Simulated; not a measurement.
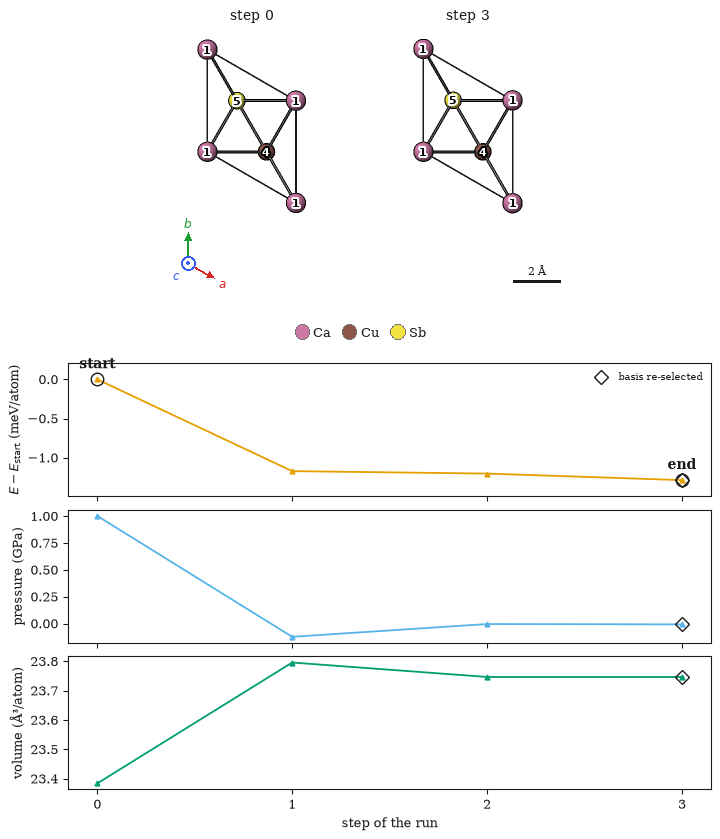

First and last geometry of a relaxation of a crystal of CaCuSb (set up in P6_3/mmc), with the history of the run. A ball-and-stick model of the cell of the calculation, seen along the c axis.

Method: DFT PBE, scalar-relativistic, plane waves, PAW.

Input
```yaml
crystal:
  lattice:
    - [4.43961573, 0.0, 0.0]
    - [-2.21980786, 3.84482002, 0.0]
    - [0.0, 0.0, 8.21950245]
  atoms:
    - { symbol: Ca, position: [0.0, 0.0, 0.0] }
    - { symbol: Ca, position: [0.0, 0.0, 0.5] }
    - { symbol: Cu, position: [0.33333334, 0.66666669, 0.25] }
    - { symbol: Cu, position: [0.66666669, 0.33333334, 0.75] }
    - { symbol: Sb, position: [0.33333334, 0.66666669, 0.75] }
    - { symbol: Sb, position: [0.66666669, 0.33333334, 0.25] }
basis:
  ecutwfc: 420
kpoints:
  mp_grid: { grid: [12, 12, 6] }
hamiltonian:
  xc: pbe
scf:
  occupations: { method: gaussian, width: 0.1 }
output:
  forces: true
  stress: true
  eigenvalues: true
relax:
  adjacent_minimum: "off"
  f_tol: 0.01
  max_steps: 80
  cell: { stress_tol: 0.05 }
```

Run as
```bash
dft run input.yaml --threads 1 --pin off --max-ram 2048MiB --backend cpu --events-out ev --progress --plain --runs-dir out
```

Question: Read the history and describe the run.

Answer: It converged. After 2 accepted moves (3 points after the start) the energy has fallen by 1.3 meV per atom. All forces vanish by symmetry, so only the cell relaxes. Pressure: 1.00 GPa at the start and −0.01 GPa at the end. The SCF was repeated once at an unchanged geometry on a basis and grid sized afresh for the cell, which shifted the energy by 0.1 meV per atom at most. No atom moves by more than 0.005 Å relative to the cell. The drawn cell changes as follows: a = b 4.440 → 4.469 Å (+0.7 %), c 8.220 → 8.237 Å (+0.2 %); the volume changes by +1.6 %. Some distances before and after: Cu3–Sb6 2.563 → 2.580 Å, Ca1–Cu3 3.285 → 3.301 Å, Ca1–Sb5 3.285 → 3.301 Å. The space group stays P6_3/mmc (No. 194).

Time and hardware: the PBE cell relaxation behind this (6 atoms in its input) needed 2.9 min (wall time) on one thread of Arm Neoverse V1, with a peak memory of 0.67 GiB. The host was shared, so the time is rough. The program was a development build.
